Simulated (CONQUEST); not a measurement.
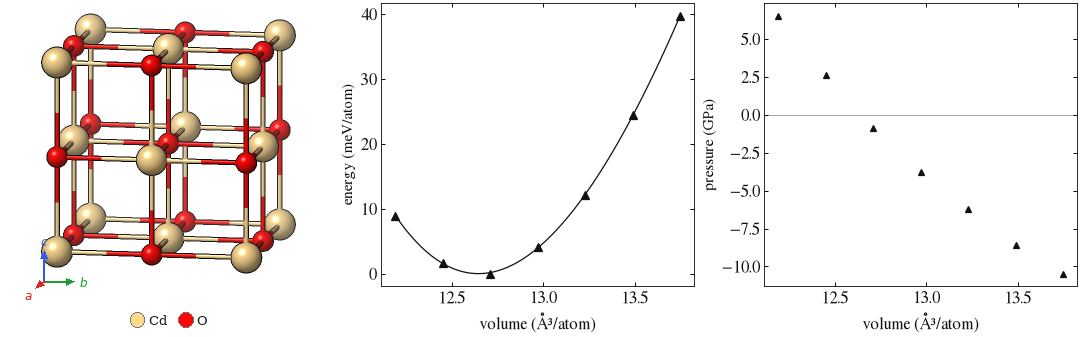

How it was computed, with CONQUEST 1.3: DFT in numerical atomic orbitals with pseudopotentials, no spin polarisation; energies at scaled volumes of the given cell, shape and fractions fixed, counted from the fit's minimum, third-order Birch-Murnaghan fit. Level: LDA.

```tsv
setting	value
k mesh	8×8×6
occupations	Fermi–Dirac
smearing width	0.05 eV
potentials	PseudoDojo NC LDA
program settings	basis DZP, grid points 36,36,60
```

Cell as given: a = 3.323 Å, b = 3.323 Å, c = 4.699 Å, α = 90.00°, β = 90.00°, γ = 90.00°; 4 atoms.

Caption: Energy and pressure against volume for CdO, space group Fm-3m (No. 225). The conventional cell is drawn beside the plot.

A third-order Birch–Murnaghan fit gives V0 = 12.64 Å³/atom, B0 = 162 GPa and B′ = 6.1. The energy is 8.90 meV/atom at volume 12.19 Å³/atom and 39.75 meV/atom at 13.75 Å³/atom; the lowest computed point is at volume 12.71 Å³/atom (0.01 meV/atom), and no other minimum shows. The pressure falls from 6.52 GPa at volume 12.19 Å³/atom to −10.47 GPa at 13.75 Å³/atom, and changes sign near 12.65 Å³/atom.

The LDA equation of state behind this needed 9 min of wall time on one thread of Intel Xeon Platinum 8488C (Sapphire Rapids). The host was shared with other jobs.
